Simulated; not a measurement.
## Run report: HfSi15 (charge +1), geometry relaxation (part 2 of 2)

HfSi15 (defect cell, 16 atoms in the cell, total charge +1); DFT PBE, scalar-relativistic, plane waves, PAW, spin-polarised; cutoff 420 eV, 2×2×2 k-mesh, Gaussian smearing of 0.01 eV, collinear spins. The structure derives from a Materials Project entry. It belongs to a series of runs on one base structure; here: Hf on a Si site (b), charge +1, atoms relaxed at the host's cell.

Geometry of the input (Å; fractional positions):
```
0.0000  5.4701  -5.4701
5.4701  5.4701  0.0000
5.4701  0.0000  -5.4701
Hf 0.3750  0.3750  0.3750
Si 0.3728  0.8772  0.3728
Si 0.8772  0.3728  0.3728
Si 0.8772  0.8772  0.3728
Si 0.3728  0.3728  0.8772
Si 0.3728  0.8772  0.8772
Si 0.8772  0.3728  0.8772
Si 0.8750  0.8750  0.8750
Si 0.5089  0.5089  -0.0268
Si 0.5012  -0.0004  -0.0004
Si 0.9996  0.5012  -0.0004
Si 0.9996  -0.0004  -0.0004
Si 0.5089  0.5089  0.5089
Si 0.5089  -0.0268  0.5089
Si 0.9732  0.5089  0.5089
Si 0.9996  -0.0004  0.5012
```

## Output, continued
```
--- Per-component energies (eV) ---
  E_band       = -188.910486
  E_kinetic    = 1022.022379
  E_local      = -9264.234634  (includes V_loc(G=0)·N_el)
  E_nonlocal   = -856.775871
  E_hartree    = 4240.153401
  E_xc         = -1118.602869
  E_vxc        = -955.192441  (∫ρ·V_xc dr)
  E_paw        = -14619.401651  (= ΣΔE_a)
  E_vpaw       = 1384.979719  (= ΣTr[D̂ρ^β])
  E_aug_tail   = 0.000088  (compensation charges beyond the density's cutoff)
  E_ewald      = -4664.970798
  E_smearing   = -0.001928  (= −TS)
  E_closure    = 0.000000  (closes the sum)
  E_deformation_potential = 13.393188  (in the stress; not in F)
  Σ components = -25261.811884   (vs F -25261.811884, Δ=0.00e0)
--- Forces (eV/Å), atoms counted from 1 ---
  atom   1  Hf     0.00000000     0.00000000    -0.00000000
  atom   2  Si     0.00000000     0.00000000    -0.00586315
  atom   3  Si     0.00586315     0.00000000     0.00000000
  atom   4  Si     0.00000000    -0.00586315     0.00000000
  atom   5  Si     0.00000000     0.00586315    -0.00000000
  atom   6  Si    -0.00586315     0.00000000     0.00000000
  atom   7  Si     0.00000000     0.00000000     0.00586315
  atom   8  Si     0.00000000     0.00000000     0.00000000
  atom   9  Si    -0.00933292     0.00933292     0.00933292
  atom  10  Si     0.00851481    -0.00851481     0.00851481
  atom  11  Si    -0.00851481    -0.00851481    -0.00851481
  atom  12  Si     0.00851481     0.00851481    -0.00851481
  atom  13  Si     0.00933292     0.00933292    -0.00933292
  atom  14  Si    -0.00933292    -0.00933292    -0.00933292
  atom  15  Si     0.00933292    -0.00933292     0.00933292
  atom  16  Si    -0.00851481     0.00851481     0.00851481
  max |Σ_I F_I| component: 4.61e-16 eV/Å
--- Charged-cell corrections in eV (Makov–Payne, q = +1.000 e, ε = 12.982) ---
  F (periodic)     = -25261.811884  (uncorrected; the corrections below are reported, never added to it)
  E_corr1          = +0.232419  (monopole, q²α_M/2εL)
  F Makov-Payne    = -25261.579465  (F + E_corr1; no measured alignment; for a localised charge, not one spread in a band: unchecked)
  no potential alignment in this run, which stands beside a crystal: run the host's input off dft write-host-input, and read the two finished runs by dft place-levels (neither reads a slab, a wire or a sheet, whose cell leaves a vacuum)
--- Band table (eV; the first three rows and the last of 6) ---
  k-point 0 ↑: bands = ["-55.1177", "-23.8208", "-23.8208", "-23.8208", "-5.0985", "-5.0985", "-5.0985", "-5.0850", "-5.0827", "-5.0827", "-5.0827", "-4.7779", "-2.6428", "-2.6428", "-2.6428", "-2.1716", "-0.8813", "-0.8813", "-0.7349", "-0.7349", "-0.7349", "-0.3318", "0.4470", "0.4470", "0.4470", "2.8234", "4.1969", "4.1969", "4.1969", "4.3953", "4.3953", "4.3953", "5.4602", "5.4602", "5.8292", "5.8292", "5.8292", "5.9578", "5.9578", "5.9578", "6.5909", "6.5909", "6.5909", "7.0811", "7.0811", "7.6258", "7.9718", "7.9718", "7.9718", "8.4459", "8.4459", "8.4459", "9.1648", "9.1648", "9.2510", "9.7563", "9.7563", "9.7563", "10.2730"]
  k-point 1 ↑: bands = ["-55.1177", "-23.8208", "-23.8208", "-23.8208", "-5.0989", "-5.0985", "-5.0985", "-5.0829", "-5.0829", "-5.0827", "-5.0780", "-4.1289", "-3.8988", "-2.2830", "-2.2706", "-2.2706", "-2.1634", "-2.1634", "-0.9151", "0.4488", "0.5492", "0.5492", "1.0214", "1.0214", "2.2976", "2.9962", "3.2658", "3.4051", "3.4051", "3.5094", "3.5094", "4.0261", "4.5894", "4.5894", "4.7581", "4.9153", "5.2796", "5.2796", "5.8708", "5.9804", "5.9804", "6.6164", "6.6164", "8.1845", "8.1845", "8.2545", "8.4137", "8.4882", "8.4882", "8.6503", "8.9848", "9.3257", "9.3257", "10.2346", "10.2346", "10.7633", "10.7633", "11.2531", "11.5654"]
  k-point 2 ↑: bands = ["-55.1177", "-23.8208", "-23.8208", "-23.8208", "-5.0990", "-5.0985", "-5.0985", "-5.0829", "-5.0828", "-5.0828", "-5.0773", "-3.8819", "-3.6324", "-3.0223", "-2.8505", "-2.8505", "-2.0540", "-0.7306", "-0.5564", "-0.5564", "0.4144", "1.4970", "1.5825", "1.5825", "2.4762", "3.0365", "3.1764", "3.1793", "3.1793", "3.1801", "3.2108", "3.6862", "3.6862", "4.4249", "4.8581", "4.8581", "5.2940", "5.2940", "5.3781", "5.3891", "5.5856", "6.9628", "6.9628", "8.0798", "8.1218", "8.3824", "8.7792", "9.0745", "9.2781", "9.2781", "9.5493", "9.5493", "9.6984", "9.7380", "11.3720", "11.4499", "11.4650", "11.4650", "11.6969"]
  k-point 2 ↓: bands = ["-55.0710", "-23.7564", "-23.7563", "-23.7563", "-5.0889", "-5.0884", "-5.0884", "-5.0682", "-5.0681", "-5.0681", "-5.0557", "-3.8581", "-3.6221", "-3.0002", "-2.8306", "-2.8306", "-2.0198", "-0.7186", "-0.5199", "-0.5199", "0.4486", "1.5177", "1.6153", "1.6153", "2.5086", "3.0569", "3.1880", "3.1880", "3.1896", "3.1985", "3.2166", "3.7083", "3.7083", "4.5573", "4.8888", "4.8888", "5.2995", "5.2995", "5.3961", "5.4809", "5.6075", "7.0938", "7.0938", "8.1106", "8.1591", "8.4263", "8.8073", "9.1264", "9.3043", "9.3043", "9.5971", "9.5971", "9.7190", "9.7415", "11.3820", "11.4573", "11.4808", "11.4808", "11.7154"]
--- Relaxed structure (4 steps of the walk, 4 accepted, 0 SCFs on fresh bases) ---
  F+E_penalty+E_count = -25261.81188380 eV   max|allowed force component| = 9.333e-3 eV/Å
  atoms:
    - { symbol: Hf, position: [0.37499999999999994, 0.37499999999999994, 0.37499999999999994] }
    - { symbol: Si, position: [0.37016321888112613, 0.8798367811188739, 0.37016321888112613] }
    - { symbol: Si, position: [0.8798367811188739, 0.37016321888112613, 0.37016321888112613] }
    - { symbol: Si, position: [0.8798367811188739, 0.8798367811188739, 0.37016321888112613] }
    - { symbol: Si, position: [0.37016321888112613, 0.37016321888112613, 0.8798367811188739] }
    - { symbol: Si, position: [0.37016321888112613, 0.8798367811188739, 0.8798367811188739] }
    - { symbol: Si, position: [0.8798367811188739, 0.37016321888112613, 0.8798367811188739] }
    - { symbol: Si, position: [0.875, 0.875, 0.875] }
    - { symbol: Si, position: [0.5115077756125292, 0.5115077756125292, -0.03452332683758752] }
    - { symbol: Si, position: [0.5037693555949435, -0.001256451864981134, -0.001256451864981134] }
    - { symbol: Si, position: [0.9987435481350189, 0.5037693555949436, -0.001256451864981134] }
    - { symbol: Si, position: [0.9987435481350189, -0.001256451864981134, -0.001256451864981134] }
    - { symbol: Si, position: [0.5115077756125292, 0.5115077756125292, 0.5115077756125292] }
    - { symbol: Si, position: [0.5115077756125292, -0.03452332683758752, 0.5115077756125292] }
    - { symbol: Si, position: [0.9654766731624127, 0.5115077756125292, 0.5115077756125292] }
    - { symbol: Si, position: [0.9987435481350189, -0.001256451864981245, 0.5037693555949436] }
--- Löwdin populations: 16 sites ---
  site symbol       q [e]    m [muB]
     0     Hf     25.2930     0.1194
     1     Si      3.9042     0.0031
     2     Si      3.9042     0.0031
     3     Si      3.9042     0.0031
     4     Si      3.9042     0.0031
     5     Si      3.9042     0.0031
     6     Si      3.9042     0.0031
     7     Si      3.9065    -0.0008
     8     Si      4.0432     0.0836
     9     Si      3.8975     0.0041
    10     Si      3.8975     0.0041
    11     Si      3.8975     0.0041
    12     Si      4.0432     0.0836
    13     Si      4.0432     0.0836
    14     Si      4.0432     0.0836
    15     Si      3.8975     0.0041
  spilling = 0.007209 (of n_electrons = 85.000000)
```

## File populations.tsv
```
# site	symbol	l	j	q_up	q_dn
# orbitals = lowdin
# n_electrons = 85.000000
# spilling = 0.007209
0	Hf	0_5S	-	0.978989	0.978914
0	Hf	0_6S	-	0.349015	0.349431
0	Hf	1_5P	-	2.983658	2.980809
0	Hf	2_5D	-	1.396237	1.279404
0	Hf	3_4F	-	6.998297	6.998270
1	Si	0_3S	-	0.579820	0.580505
1	Si	1_3P	-	1.373802	1.370042
2	Si	0_3S	-	0.579820	0.580505
2	Si	1_3P	-	1.373802	1.370042
3	Si	0_3S	-	0.579820	0.580505
3	Si	1_3P	-	1.373802	1.370042
4	Si	0_3S	-	0.579820	0.580505
4	Si	1_3P	-	1.373802	1.370042
5	Si	0_3S	-	0.579820	0.580505
5	Si	1_3P	-	1.373802	1.370042
6	Si	0_3S	-	0.579820	0.580505
6	Si	1_3P	-	1.373802	1.370042
7	Si	0_3S	-	0.574427	0.574600
7	Si	1_3P	-	1.378426	1.379062
8	Si	0_3S	-	0.608573	0.607433
8	Si	1_3P	-	1.454813	1.372333
9	Si	0_3S	-	0.580705	0.580672
9	Si	1_3P	-	1.370123	1.366029
10	Si	0_3S	-	0.580705	0.580672
10	Si	1_3P	-	1.370123	1.366029
11	Si	0_3S	-	0.580705	0.580672
11	Si	1_3P	-	1.370123	1.366029
12	Si	0_3S	-	0.608573	0.607433
12	Si	1_3P	-	1.454813	1.372333
13	Si	0_3S	-	0.608573	0.607433
13	Si	1_3P	-	1.454813	1.372333
14	Si	0_3S	-	0.608573	0.607433
14	Si	1_3P	-	1.454813	1.372333
15	Si	0_3S	-	0.580705	0.580672
15	Si	1_3P	-	1.370123	1.366029
```

## Trajectory as extended XYZ (Å, eV, eV/Å), 4 frames, from step=1 to step=4
```
16
Lattice="0.0000 5.4701 -5.4701 5.4701 5.4701 0.0000 5.4701 0.0000 -5.4701" Properties=species:S:1:pos:R:3:forces:R:3 step=1 energy=-25261.71062
Hf    4.1026    4.1026   -4.1026    0.0000   0.0000   0.0000
Si    6.8376    6.8376   -4.0789    0.0000   0.0000   0.3839
Si    4.0789    6.8376   -6.8376   -0.3839   0.0000   0.0000
Si    6.8376    9.5964   -6.8376    0.0000   0.3839   0.0000
Si    6.8376    4.0789   -6.8376    0.0000  -0.3839   0.0000
Si    9.5964    6.8376   -6.8376    0.3839   0.0000   0.0000
Si    6.8376    6.8376   -9.5964    0.0000   0.0000  -0.3839
Si    9.5727    9.5727   -9.5727    0.0000   0.0000   0.0000
Si    2.6372    5.5679   -2.6372   -0.3675   0.3675   0.3675
Si   -0.0045    2.7395   -2.7395   -0.1127   0.1127  -0.1127
Si    2.7395    8.2096   -5.4656    0.1127   0.1127   0.1127
Si   -0.0045    5.4656   -5.4656   -0.1127  -0.1127   0.1127
Si    5.5679    5.5679   -5.5679    0.3675   0.3675  -0.3675
Si    2.6372    2.6372   -5.5679   -0.3675  -0.3675  -0.3675
Si    5.5679    8.1073   -8.1073    0.3675  -0.3675   0.3675
Si    2.7395    5.4656   -8.2096    0.1127  -0.1127  -0.1127
16
Lattice="0.0000 5.4701 -5.4701 5.4701 5.4701 0.0000 5.4701 0.0000 -5.4701" Properties=species:S:1:pos:R:3:forces:R:3 step=2 energy=-25261.79988
Hf    4.1026    4.1026   -4.1026    0.0000   0.0000   0.0000
Si    6.8376    6.8376   -4.0478    0.0000   0.0000  -0.0018
Si    4.0478    6.8376   -6.8376    0.0018   0.0000   0.0000
Si    6.8376    9.6274   -6.8376    0.0000  -0.0018   0.0000
Si    6.8376    4.0478   -6.8376    0.0000   0.0018   0.0000
Si    9.6274    6.8376   -6.8376   -0.0018   0.0000   0.0000
Si    6.8376    6.8376   -9.6274    0.0000   0.0000   0.0018
Si    9.5727    9.5727   -9.5727    0.0000   0.0000   0.0000
Si    2.5961    5.6091   -2.5961    0.1565  -0.1565  -0.1565
Si   -0.0152    2.7503   -2.7503    0.0238  -0.0238   0.0238
Si    2.7503    8.2204   -5.4549   -0.0238  -0.0238  -0.0238
Si   -0.0152    5.4549   -5.4549    0.0238   0.0238  -0.0238
Si    5.6091    5.6091   -5.6091   -0.1565  -0.1565   0.1565
Si    2.5961    2.5961   -5.6091    0.1565   0.1565   0.1565
Si    5.6091    8.0662   -8.0662   -0.1565   0.1565  -0.1565
Si    2.7503    5.4549   -8.2204   -0.0238   0.0238   0.0238
16
Lattice="0.0000 5.4701 -5.4701 5.4701 5.4701 0.0000 5.4701 0.0000 -5.4701" Properties=species:S:1:pos:R:3:forces:R:3 step=3 energy=-25261.81188
Hf    4.1026    4.1026   -4.1026    0.0000   0.0000   0.0000
Si    6.8376    6.8376   -4.0497    0.0000   0.0000  -0.0059
Si    4.0497    6.8376   -6.8376    0.0059   0.0000   0.0000
Si    6.8376    9.6256   -6.8376    0.0000  -0.0059   0.0000
Si    6.8376    4.0497   -6.8376    0.0000   0.0059   0.0000
Si    9.6256    6.8376   -6.8376   -0.0059   0.0000   0.0000
Si    6.8376    6.8376   -9.6256    0.0000   0.0000   0.0059
Si    9.5727    9.5727   -9.5727    0.0000   0.0000   0.0000
Si    2.6092    5.5960   -2.6092   -0.0093   0.0093   0.0093
Si   -0.0137    2.7488   -2.7488    0.0085  -0.0085   0.0085
Si    2.7488    8.2189   -5.4563   -0.0085  -0.0085  -0.0085
Si   -0.0137    5.4563   -5.4563    0.0085   0.0085  -0.0085
Si    5.5960    5.5960   -5.5960    0.0093   0.0093  -0.0093
Si    2.6092    2.6092   -5.5960   -0.0093  -0.0093  -0.0093
Si    5.5960    8.0792   -8.0792    0.0093  -0.0093   0.0093
Si    2.7488    5.4563   -8.2189   -0.0085   0.0085   0.0085
16
Lattice="0.0000 5.4701 -5.4701 5.4701 5.4701 0.0000 5.4701 0.0000 -5.4701" Properties=species:S:1:pos:R:3:forces:R:3 step=4 energy=-25261.81188
Hf    4.1026    4.1026   -4.1026    0.0000   0.0000   0.0000
Si    6.8376    6.8376   -4.0497    0.0000   0.0000  -0.0059
Si    4.0497    6.8376   -6.8376    0.0059   0.0000   0.0000
Si    6.8376    9.6256   -6.8376    0.0000  -0.0059   0.0000
Si    6.8376    4.0497   -6.8376    0.0000   0.0059   0.0000
Si    9.6256    6.8376   -6.8376   -0.0059   0.0000   0.0000
Si    6.8376    6.8376   -9.6256    0.0000   0.0000   0.0059
Si    9.5727    9.5727   -9.5727    0.0000   0.0000   0.0000
Si    2.6092    5.5960   -2.6092   -0.0093   0.0093   0.0093
Si   -0.0137    2.7488   -2.7488    0.0085  -0.0085   0.0085
Si    2.7488    8.2189   -5.4563   -0.0085  -0.0085  -0.0085
Si   -0.0137    5.4563   -5.4563    0.0085   0.0085  -0.0085
Si    5.5960    5.5960   -5.5960    0.0093   0.0093  -0.0093
Si    2.6092    2.6092   -5.5960   -0.0093  -0.0093  -0.0093
Si    5.5960    8.0792   -8.0792    0.0093  -0.0093   0.0093
Si    2.7488    5.4563   -8.2189   -0.0085   0.0085   0.0085
```

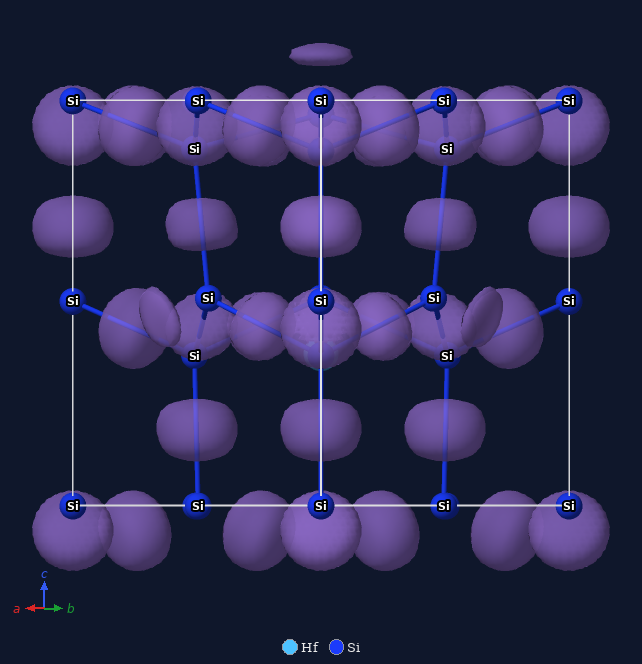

Isosurface of the electron localisation function at 0.85 (purple), seen along [110]. Only the valence region is drawn (cores and ρ < 0.01 e/Å³ removed). Sticks mark near contacts. The outline is the calculation cell. Profiles from the grid: Si–Si (2.34 Å): the ELF peaks at about 0.95 between the atoms (localised, shared-pair bonding). Hf–Si (2.59 Å): the ELF is about 0.60 at the midpoint. In a PAW calculation such maps are meaningful between the atoms, not at the nuclei.

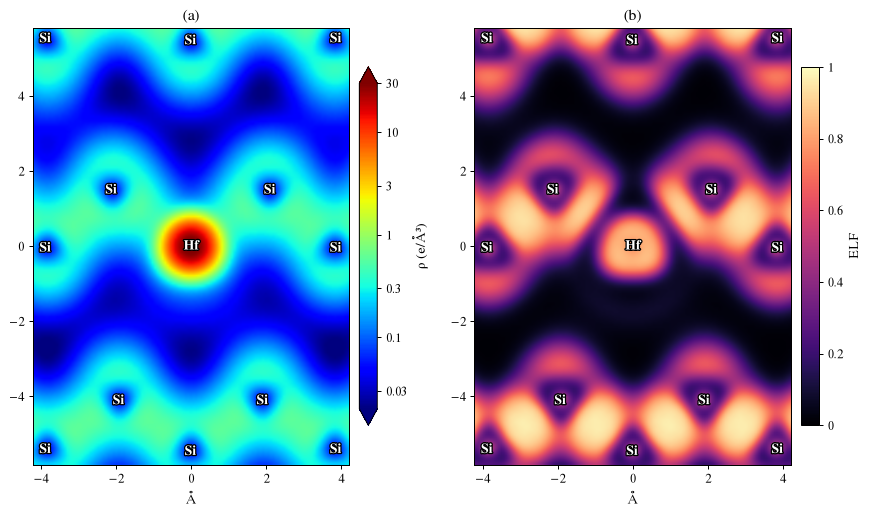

(a) valence charge density (pseudo); (b) ELF on the (011̄) plane of the calculation cell. The section cuts through Hf and Si sites. Si–Si (2.34 Å): ρ at the midpoint is about 0.55 e/Å³, a local maximum along the line; the ELF peaks at about 0.95 between the atoms, which marks a covalent bond. Hf–Si (2.59 Å): ρ is about 0.47 e/Å³ halfway; the ELF is about 0.60 at the midpoint. Away from the nuclei the density in this plane falls to 0.02 e/Å³ at its lowest. The strong features right at Hf lie inside the PAW spheres (semicore, d or f shells) and say nothing about bonding.

## Results in brief

```csv
quantity,value
outcome,converged
electrons treated,85
free energy,−25261.8119 eV
Fermi energy,6.966 eV
gap on the k-point mesh,none (metallic)
net moment of the cell,0.50 μB
integrated absolute moment,0.52 μB
final volume,327.35 Å³
largest force (length of the vector) at the end,0.016 eV/Å
wall time,11 s (CPU time 43 s)
peak memory,0.8 GiB
```

## Remarks

The cell is charged and computed with a neutralising background, so its energy and pressure depend on the cell and aren't those of a real crystal. Spin–orbit coupling is left out, which matters for Hf. The k-point mesh may be coarse for a cell of this size, so the results may not be converged.

Hardware: 4 threads of Arm Neoverse V1. The machine was shared with other jobs. The program was a development build.
